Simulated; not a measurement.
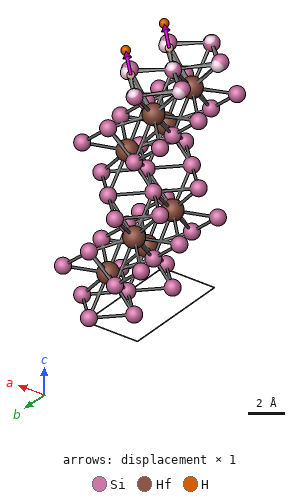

A constrained relaxation of a slab of composition Hf$_{4}$Si$_{10}$H (cut from the Cmcm phase). The starting structure is drawn faded, the final one solid; purple arrows show the displacements, at their true length.

Style: ball-and-stick. Shown: the 1 × 2 repeat of the cell, outlined in the plane, without the vacuum (origin shifted), from a free direction.

Case: H put at a bridge Si-Si site. The slab is the (0 1 0) face of HfSi2 with H on it. 6 atoms are held fixed.

Level of theory: DFT PBEsol, scalar-relativistic, plane waves, PAW.

Input
```yaml
crystal:
  lattice:
    - [3.6361020419, 0.0, 0.0]
    - [0.0, 3.6500013776, 0.0]
    - [0.0, 0.0, 33.3512961221]
  atoms:
    - { symbol: Si, position: [0.25, 0.5, 0.2548626587] }
    - { symbol: Si, position: [0.75, 0.0, 0.2550514696] }
    - { symbol: Hf, position: [0.75, 0.5, 0.3174547734] }
    - { symbol: Si, position: [0.25, 0.0, 0.338751673] }
    - { symbol: Si, position: [0.75, 0.0, 0.3862215489] }
    - { symbol: Hf, position: [0.25, 0.5, 0.4075184485] }
    - { symbol: Si, position: [0.25, 0.0, 0.469981728] }
    - { symbol: Si, position: [0.75, 0.5, 0.4701573833] }
    - { symbol: Hf, position: [0.75, 0.0, 0.532373926] }
    - { symbol: Si, position: [0.25, 0.5, 0.5547045289] }
    - { symbol: Si, position: [0.75, 0.5, 0.6040639548] }
    - { symbol: Hf, position: [0.25, 0.0, 0.6206427004] }
    - { symbol: Si, position: [0.25, 0.5, 0.6864543113] }
    - { symbol: Si, position: [0.75, 0.0, 0.6862747355] }
    - { symbol: H, position: [0.5, 0.25, 0.7044446166] }
basis:
  ecutwfc: 420
kpoints:
  mp_grid: { grid: [8, 8, 1] }
hamiltonian:
  xc: pbesol
scf:
  occupations: { method: gaussian, width: 0.1 }
output:
  forces: true
  eigenvalues: true
  write_density: true
  write_potential: true
  elf: true
  volumetric_format: npy
relax:
  adjacent_minimum: "off"
  f_tol: 0.03
  max_steps: 70
  constraints: [{ sites: [0, 1, 2, 3, 4, 5] }]
efield:
  axis: 3
  dipole_correction: true
  ramp_width: 0.04
```

Launched with:
```bash
dft run input.yaml --threads 2 --pin off --max-ram 5120MiB --backend cpu --events-out ev --progress --plain --runs-dir out
```

> Atoms of which element are displaced furthest, and by how much?

Hydrogen: up to 1.50 Å, against 0.25 Å for silicon.

> What happened in the run?

Over 13 accepted moves (16 points after the start) the energy falls by 1.228 eV per cell of the calculation. Largest force component left free by the constraints: 3.6 eV/Å at the start, 0.0096 eV/Å at the end. The line search rejected the trial steps at points 4, 12 of the run, counted from 0. 1 step only repeated the SCF at the same geometry. The largest move is that of H15, 1.50 Å at 52° to the normal (+c side). Largest moves by element: H 1.50 Å, Si 0.25 Å, Hf 0.09 Å. The cell stays as it was. Near-neighbour distances that change, for instance: Si13–H15 1.421 → 2.924 Å, Hf12–Si13 2.855 → 2.676 Å, Si13–Si14 2.576 → 2.718 Å, Si13–Si14 (another image) 2.576 → 2.453 Å. Near contacts open, among them: Si13–H15 (1.42 → 2.92 Å). Among the angles between lasting bonds that change: Si14–Si13–Si14 179.7° → 170.4°, Hf12–Si13–Si14 116.8° → 123.5°, Si14–Si13–Si14 89.8° → 95.7°.

Limits of the set-up: the periodic images lie only 3.6 Å apart, so the values are limited by the cell's size.

Cost: the PBEsol relaxation behind this (15 atoms in its input) took 13 min of wall time on 2 threads of Intel Xeon 6975P-C (Granite Rapids), with a peak memory of 1.4 GiB. The host was shared, so the time is rough. The program was a development build.
